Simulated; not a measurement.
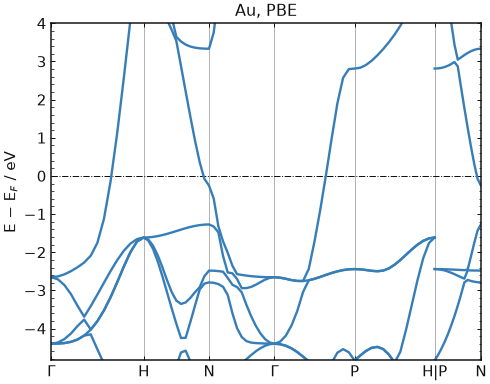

Band structure. Energies are counted from the Fermi level.

The material is bcc Au, space group Im-3m (No. 229), 1 atom in the primitive cell; cubic a = 3.315 Å.

PBE, built-in PAW, no spin polarisation, no spin-orbit coupling, 11×11×11 k mesh, 420 eV cutoff, Fermi-Dirac smearing of 0.05 eV.

Q: Metal, semiconductor or insulator?

A: A metal: 1 band crosses the Fermi level along this path.

Q: On which lines of the path do bands cross the Fermi level?

A: Bands cross the Fermi level on Γ–H, H–N, Γ–P and P–N, and not on N–Γ and P–H.

Spin-orbit coupling is left out, which matters for Au. This isn't the form of Au at room conditions, which is fcc.

Cost: the PBE band structure behind this took 0.77 s (wall time) on 2 threads of Arm Neoverse V2, with a peak memory of 0.25 GiB. The host was shared, so the time is rough. The program was a development build.
